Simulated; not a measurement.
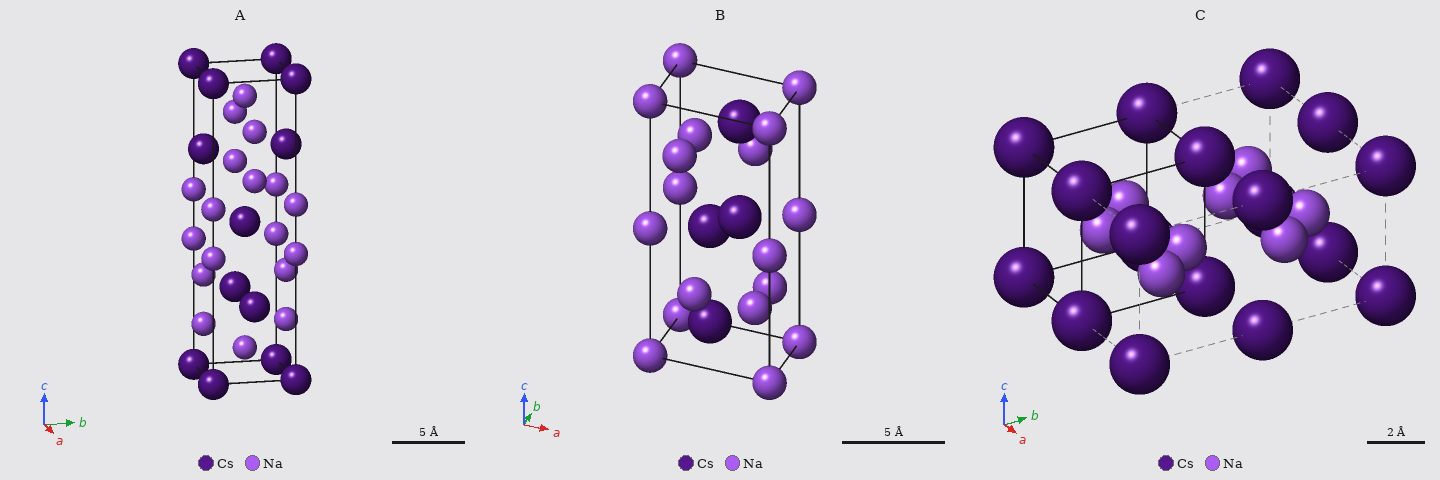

Three structures of CsNa2, each relaxed to rest (conventional cells in solid outline, small ones repeated, each panel with its own scale). Method: DFT PBE, scalar-relativistic, plane waves, PAW, without spin polarisation.

Question: Name the structure in each panel.

Answer: A: 12 atoms a cell on a body-centred tetragonal lattice, I4_1/amd; B: 12 atoms a cell on a primitive hexagonal lattice, P6_3/mmc; C: AlB₂ type, P6/mmm.

Question: Which of these is lowest in energy, and how far above it do the others lie?

Answer: B, then C (+35 meV/atom) and A (+44 meV/atom), energies at zero smearing.

Question: Collect the results in a table.

Answer:
| panel | structure | E − E(lowest) (meV/atom) | volume (Å³/atom) | gap (eV) |
| --- | --- | --- | --- | --- |
| B | P6_3/mmc | 0 | 56.6 | metal |
| C | P6/mmm | 35 | 59.8 | metal |
| A | I4_1/amd | 44 | 63.4 | metal |

Some of these may be structure types tried for this composition rather than known phases, and the most stable form need not be among them. Gaps are taken on the k-mesh or band path of each run.

Timing: 3 timed runs behind this (PBE cell relaxation; inputs of 3 to 12 atoms) needed 38 s to 13 min of wall time each, on one thread of Arm Neoverse V1. Launch command: `dft run input.yaml --threads 1 --pin off --max-ram 2560MiB --backend cpu --events-out ev --progress --plain --runs-dir out`. The hosts were shared, and the program was a development build.
